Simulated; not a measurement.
# Geometry relaxation, with input and output: TaN (part 2 of 2)

TaN (P-62m, 12 atoms in the cell); DFT, PBEsol, plane waves, PAW, no spin polarisation; cutoff 420 eV, 3×3×3 k-mesh, Gaussian smearing of 0.1 eV. The structure derives from an entry of the Crystallography Open Database. The settings are looser than a standard set-up, so the numbers are not reference values.

Geometry of the input (Å; fractional positions):
```
2.5895  -4.4851  0.0000
-5.1789  0.0000  0.0000
0.0000  0.0000  -5.7920
Ta 0.3333  0.6667  0.2500
Ta 0.3333  0.6667  0.7500
Ta 0.6667  0.3333  0.2500
Ta 0.6667  0.3333  0.7500
Ta 1.0000  -0.0000  0.5000
Ta 1.0000  -0.0000  0.0000
N  1.0000  0.6066  0.5000
N  1.0000  0.6066  0.0000
N  0.3934  0.3934  0.5000
N  0.3934  0.3934  0.0000
N  0.6066  -0.0000  0.5000
N  0.6066  -0.0000  0.0000
```

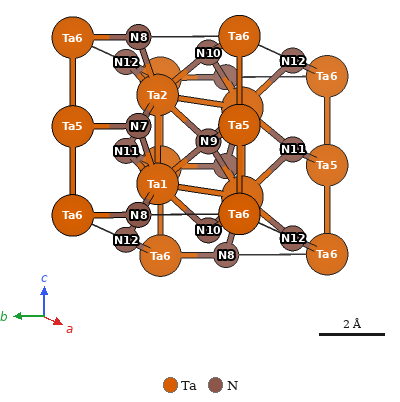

Fig. 1: The geometry at step 3 of the log (ball-and-stick view of the cell of the calculation, seen at an oblique angle; atoms are numbered from 1 in the order of the input).

```
basis re-selected at this cell: Δ(F+E_penalty+E_count) = -1.496e-4 eV, ΔP = +0.001 GPa vs the last step (what re-selecting the basis moved, of the pressure what is left beyond the Pulay correction that the steps carried, after the strain that the cell walked since its last selection, with what the two solves' SCF thresholds leave and, on support functions, any second-order correction that the steps lacked; it is no measure of the basis error at this ecutwfc). This SCF's stress stands 1.73e-2 GPa from its target on what of the cell is left free (relax.cell.stress_tol is 1.50e-1 GPa) and its largest allowed force component is 3.79e-4 eV/Å (relax.f_tol is 1.50e-2 eV/Å): within both
SCF converged after 7 iterations
Free energy (F): -61125.917861 eV
Harris-Foulkes:  -61125.917861 eV  (|F-HF|=0.00e0)
Internal energy: -61125.917861 eV  (E = F + TS)
E sigma→0 (E₀):  -61125.917861 eV
Entropy (-TS):   -0.000000 eV (-0.000 meV/atom)
Fermi energy:    19.762109 eV
--- Per-component energies (eV) ---
  E_band       = -425.221411
  E_kinetic    = 2997.826572
  E_local      = -4029.315701  (includes V_loc(G=0)·N_el)
  E_nonlocal   = 377.978622
  E_hartree    = 1364.257041
  E_xc         = -1666.699379
  E_vxc        = -1689.053234  (∫ρ·V_xc dr)
  E_paw        = -50373.481413  (= ΣΔE_a)
  E_vpaw       = -811.173425  (= ΣTr[D̂ρ^β])
  E_aug_tail   = 0.001670  (compensation charges beyond the density's cutoff)
  E_ewald      = -9797.935745
  E_core_change = 1.450472  (= ΣΔE_core)
  E_smearing   = -0.000000  (= −TS)
  E_closure    = -0.000000  (closes the sum)
  Σ components = -61125.917861   (vs F -61125.917861, Δ=0.00e0)
--- Forces (eV/Å), atoms counted from 1 ---
  atom   1  Ta    -0.00000000    -0.00000000     0.00000000
  atom   2  Ta    -0.00000000    -0.00000000     0.00000000
  atom   3  Ta    -0.00000000     0.00000000    -0.00000000
  atom   4  Ta    -0.00000000     0.00000000    -0.00000000
  atom   5  Ta    -0.00000000     0.00000000    -0.00000000
  atom   6  Ta    -0.00000000    -0.00000000    -0.00000000
  atom   7  N     -0.00037949    -0.00000000     0.00000000
  atom   8  N     -0.00037949    -0.00000000     0.00000000
  atom   9  N      0.00018974     0.00032865     0.00000000
  atom  10  N      0.00018974     0.00032865     0.00000000
  atom  11  N      0.00018974    -0.00032865     0.00000000
  atom  12  N      0.00018974    -0.00032865     0.00000000
  max |Σ_I F_I| component: 3.07e-16 eV/Å
--- Stress (GPa, compression-positive) ---
        0.017336      -0.000000       0.000000
        0.000000       0.017336      -0.000000
        0.000000      -0.000000      -0.009266
  P = ⅓ Tr σ = 0.0085 GPa (0.085 kbar)
--- Band table (eV; the first three rows and the last of 6) ---
  k-point 0: bands = ["-49.4638", "-49.4172", "-49.4126", "-49.3679", "-48.8307", "-48.7868", "-16.6829", "-16.4809", "-16.3156", "-16.3156", "-16.1505", "-16.1505", "-15.9531", "-15.9531", "-15.7591", "-15.7591", "-15.7512", "-15.6391", "-15.5621", "-15.5171", "-15.5171", "-15.5088", "-15.5088", "-14.8366", "1.4313", "3.5749", "3.5749", "3.8366", "4.2174", "4.2174", "10.3012", "10.7078", "11.7989", "11.7989", "12.5073", "12.5073", "13.1592", "13.1592", "13.2627", "14.0521", "14.0521", "14.4500", "14.7430", "14.7430", "15.3038", "15.3038", "15.4886", "15.5663", "16.5291", "16.8919", "16.8919", "17.8186", "18.8692", "18.8692", "20.4654", "20.4654", "21.5850", "21.7384", "21.7384", "21.8045", "21.8045", "21.9438", "21.9844", "21.9844", "22.3205", "23.0762"]
  k-point 1: bands = ["-49.4511", "-49.4255", "-49.4049", "-49.3803", "-48.8197", "-48.7978", "-16.4629", "-16.2803", "-16.2751", "-16.2751", "-16.1925", "-16.1925", "-15.9979", "-15.9102", "-15.9102", "-15.8600", "-15.8150", "-15.8150", "-15.5081", "-15.5081", "-15.5058", "-15.5058", "-15.3880", "-15.0256", "1.9579", "3.1295", "3.7458", "3.7458", "4.0681", "4.0681", "11.2258", "11.7688", "12.0106", "12.0106", "12.6979", "12.6979", "13.0405", "13.0405", "13.2750", "13.5118", "13.8775", "13.8775", "14.4978", "14.5439", "14.5439", "14.8252", "14.8252", "15.0742", "17.4405", "17.4405", "17.5081", "18.1480", "18.1480", "19.0186", "20.1061", "21.2845", "21.2845", "21.3526", "21.3526", "21.7712", "21.8367", "21.8367", "22.0550", "22.1001", "22.1001", "22.8082"]
  k-point 2: bands = ["-49.4538", "-49.4270", "-49.4032", "-49.3774", "-48.8310", "-48.7868", "-16.6584", "-16.5260", "-16.3803", "-16.2610", "-16.1736", "-16.0966", "-15.9503", "-15.8637", "-15.8430", "-15.7349", "-15.7263", "-15.6624", "-15.5775", "-15.5330", "-15.5294", "-15.5175", "-15.4958", "-14.8389", "2.1003", "3.3940", "3.5211", "3.6924", "4.0336", "4.0962", "10.8577", "10.9335", "11.6513", "11.8563", "12.0087", "12.2704", "12.5887", "12.7529", "13.7478", "13.7560", "14.0069", "14.3523", "14.5588", "15.1250", "15.1451", "15.4361", "15.6532", "15.7126", "15.9539", "16.5891", "16.7047", "17.4843", "17.9141", "19.4136", "20.6569", "20.7227", "21.2199", "21.2896", "21.6165", "21.6678", "22.0301", "22.4858", "22.6578", "22.8946", "22.9628", "23.2507"]
  k-point 5: bands = ["-49.4279", "-49.4279", "-49.4029", "-49.4029", "-48.8201", "-48.7979", "-16.3899", "-16.3899", "-16.3227", "-16.2508", "-16.1108", "-16.1108", "-16.0038", "-16.0038", "-15.9297", "-15.9297", "-15.7921", "-15.7389", "-15.5264", "-15.5264", "-15.5069", "-15.5069", "-15.3729", "-15.0241", "3.1994", "3.1994", "3.4156", "3.7167", "3.7361", "3.7361", "11.5236", "11.5987", "11.5987", "11.6447", "11.6447", "11.8856", "12.9508", "12.9508", "13.6370", "13.7553", "13.7553", "13.8569", "14.0883", "14.8711", "14.8711", "14.9175", "15.1631", "15.1631", "17.0270", "17.7897", "17.7897", "17.8516", "17.8516", "17.9916", "20.9118", "21.2675", "21.2675", "21.4064", "21.4064", "21.5900", "22.0096", "22.2807", "22.8870", "22.8870", "22.9181", "22.9181"]
--- Relaxed structure (4 steps of the walk, 3 accepted, 1 SCFs on fresh bases) ---
  F+E_penalty+E_count = -61125.91786118 eV   max|allowed force component| = 3.795e-4 eV/Å   (the final SCF, on the basis selected at the relaxed cell)
  cell:  # Å, volume = 134.5467 Å³
    - [2.5944635539012206, -4.493742693742628, 8.811932172138028e-20]
    - [-5.188927107802441, 3.301057212306782e-35, -1.7623864344276041e-19]
    - [-1.9710153699486952e-19, 9.070786529677866e-35, -5.770151794100331]
  atoms:
    - { symbol: Ta, position: [0.3333333333333333, 0.6666666666666667, 0.25] }
    - { symbol: Ta, position: [0.3333333333333333, 0.6666666666666667, 0.75] }
    - { symbol: Ta, position: [0.6666666666666667, 0.3333333333333333, 0.25] }
    - { symbol: Ta, position: [0.6666666666666667, 0.3333333333333333, 0.75] }
    - { symbol: Ta, position: [1.0, -1.899251356783308e-20, 0.5] }
    - { symbol: Ta, position: [1.0, 5.800912950306567e-40, -3.009265538105056e-36] }
    - { symbol: N, position: [1.0, 0.606090438907866, 0.5] }
    - { symbol: N, position: [1.0, 0.606090438907866, 8.911551160416402e-21] }
    - { symbol: N, position: [0.39390956109213415, 0.39390956109213415, 0.5] }
    - { symbol: N, position: [0.39390956109213415, 0.39390956109213415, -4.455775580208205e-21] }
    - { symbol: N, position: [0.606090438907866, -1.899251356783308e-20, 0.5] }
    - { symbol: N, position: [0.606090438907866, 5.208405439364101e-40, -4.455775580208198e-21] }
```

## Trajectory as extended XYZ (Å, eV, eV/Å), 5 frames, from step=1 to step=5
```
12
Lattice="2.5895 -4.4851 0.0000 -5.1789 0.0000 0.0000 0.0000 0.0000 -5.7920" Properties=species:S:1:pos:R:3:forces:R:3 step=1 energy=-61125.91200 pressure_GPa=0.05
Ta   -2.5895   -1.4950   -1.4480    0.0000   0.0000   0.0000
Ta   -2.5895   -1.4950   -4.3440    0.0000   0.0000   0.0000
Ta    0.0000   -2.9901   -1.4480    0.0000   0.0000   0.0000
Ta    0.0000   -2.9901   -4.3440    0.0000   0.0000   0.0000
Ta    2.5895   -4.4851   -2.8960    0.0000   0.0000   0.0000
Ta    2.5895   -4.4851    0.0000    0.0000   0.0000   0.0000
N    -0.5522   -4.4851   -2.8960    0.0846   0.0000   0.0000
N    -0.5522   -4.4851    0.0000    0.0846   0.0000   0.0000
N    -1.0186   -1.7643   -2.8960   -0.0423  -0.0732   0.0000
N    -1.0186   -1.7643    0.0000   -0.0423  -0.0732   0.0000
N     1.5708   -2.7208   -2.8960   -0.0423   0.0732   0.0000
N     1.5708   -2.7208    0.0000   -0.0423   0.0732   0.0000
12
Lattice="2.6034 -4.5092 0.0000 -5.2068 0.0000 0.0000 0.0000 0.0000 -5.7352" Properties=species:S:1:pos:R:3:forces:R:3 step=2 energy=-61125.90274 pressure_GPa=0.08 accepted=F
Ta   -2.6034   -1.5031   -1.4338    0.0000   0.0000   0.0000
Ta   -2.6034   -1.5031   -4.3014    0.0000   0.0000   0.0000
Ta    0.0000   -3.0061   -1.4338    0.0000   0.0000   0.0000
Ta    0.0000   -3.0061   -4.3014    0.0000   0.0000   0.0000
Ta    2.6034   -4.5092   -2.8676    0.0000   0.0000   0.0000
Ta    2.6034   -4.5092    0.0000    0.0000   0.0000   0.0000
N    -0.5600   -4.5092   -2.8676    0.1002   0.0000   0.0000
N    -0.5600   -4.5092    0.0000    0.1002   0.0000   0.0000
N    -1.0217   -1.7696   -2.8676   -0.0501  -0.0868   0.0000
N    -1.0217   -1.7696    0.0000   -0.0501  -0.0868   0.0000
N     1.5817   -2.7396   -2.8676   -0.0501   0.0868   0.0000
N     1.5817   -2.7396    0.0000   -0.0501   0.0868   0.0000
12
Lattice="2.5945 -4.4939 0.0000 -5.1891 0.0000 0.0000 0.0000 0.0000 -5.7712" Properties=species:S:1:pos:R:3:forces:R:3 step=3 energy=-61125.91720 pressure_GPa=-0.00
Ta   -2.5945   -1.4980   -1.4428    0.0000   0.0000   0.0000
Ta   -2.5945   -1.4980   -4.3284    0.0000   0.0000   0.0000
Ta    0.0000   -2.9959   -1.4428    0.0000   0.0000   0.0000
Ta    0.0000   -2.9959   -4.3284    0.0000   0.0000   0.0000
Ta    2.5945   -4.4939   -2.8856    0.0000   0.0000   0.0000
Ta    2.5945   -4.4939    0.0000    0.0000   0.0000   0.0000
N    -0.5532   -4.4939   -2.8856    0.0522   0.0000   0.0000
N    -0.5532   -4.4939    0.0000    0.0522   0.0000   0.0000
N    -1.0207   -1.7679   -2.8856   -0.0261  -0.0452   0.0000
N    -1.0207   -1.7679    0.0000   -0.0261  -0.0452   0.0000
N     1.5739   -2.7260   -2.8856   -0.0261   0.0452   0.0000
N     1.5739   -2.7260    0.0000   -0.0261   0.0452   0.0000
12
Lattice="2.5945 -4.4937 0.0000 -5.1889 0.0000 0.0000 0.0000 0.0000 -5.7702" Properties=species:S:1:pos:R:3:forces:R:3 step=4 energy=-61125.91771 pressure_GPa=0.01
Ta   -2.5945   -1.4979   -1.4425    0.0000   0.0000   0.0000
Ta   -2.5945   -1.4979   -4.3276    0.0000   0.0000   0.0000
Ta    0.0000   -2.9958   -1.4425    0.0000   0.0000   0.0000
Ta    0.0000   -2.9958   -4.3276    0.0000   0.0000   0.0000
Ta    2.5945   -4.4937   -2.8851    0.0000   0.0000   0.0000
Ta    2.5945   -4.4937    0.0000    0.0000   0.0000   0.0000
N    -0.5505   -4.4937   -2.8851   -0.0005   0.0000   0.0000
N    -0.5505   -4.4937    0.0000   -0.0005   0.0000   0.0000
N    -1.0220   -1.7701   -2.8851    0.0002   0.0004   0.0000
N    -1.0220   -1.7701    0.0000    0.0002   0.0004   0.0000
N     1.5725   -2.7236   -2.8851    0.0002  -0.0004   0.0000
N     1.5725   -2.7236    0.0000    0.0002  -0.0004   0.0000
12
Lattice="2.5945 -4.4937 0.0000 -5.1889 0.0000 0.0000 0.0000 0.0000 -5.7702" Properties=species:S:1:pos:R:3:forces:R:3 step=5 energy=-61125.91786 pressure_GPa=0.01
Ta   -2.5945   -1.4979   -1.4425    0.0000   0.0000   0.0000
Ta   -2.5945   -1.4979   -4.3276    0.0000   0.0000   0.0000
Ta    0.0000   -2.9958   -1.4425    0.0000   0.0000   0.0000
Ta    0.0000   -2.9958   -4.3276    0.0000   0.0000   0.0000
Ta    2.5945   -4.4937   -2.8851    0.0000   0.0000   0.0000
Ta    2.5945   -4.4937    0.0000    0.0000   0.0000   0.0000
N    -0.5505   -4.4937   -2.8851   -0.0004   0.0000   0.0000
N    -0.5505   -4.4937    0.0000   -0.0004   0.0000   0.0000
N    -1.0220   -1.7701   -2.8851    0.0002   0.0003   0.0000
N    -1.0220   -1.7701    0.0000    0.0002   0.0003   0.0000
N     1.5725   -2.7236   -2.8851    0.0002  -0.0003   0.0000
N     1.5725   -2.7236    0.0000    0.0002  -0.0003   0.0000
```

## Summary

```tsv
quantity	value
outcome	converged
space group (tolerance 0.01 Å)	P-62m (189)
electrons treated	108
free energy	−61125.9179 eV
Fermi energy	19.762 eV
gap on the k-point mesh	0.69 eV
pressure	0.01 GPa
final volume	134.55 Å³
largest force (length of the vector) at the end	under 0.001 eV/Å
final cell	a = 5.189 Å, b = 5.189 Å, c = 5.770 Å, α = 90.00°, β = 90.00°, γ = 120.00°
hardware	2 threads of Arm Neoverse V1, 24 GiB of memory available, shared host
wall time	19 s (CPU time 35 s)
peak memory	0.39 GiB
```

Settings noted for this run: kpoints.mp_grid.grid set to [3, 3, 3] (from [6, 6, 6]); scf.convergence.dr2_threshold set to 1e-06. These settings are looser than, or depart from, a standard set-up, so the numbers are not reference values for this system. Warnings of the run: the SCF threshold is loose for the printed forces; the SCF threshold is looser than advised for the printed stress. The mesh needn't hold the band edges, so the true gap of this method can differ. Spin–orbit coupling is left out, which matters for Ta.
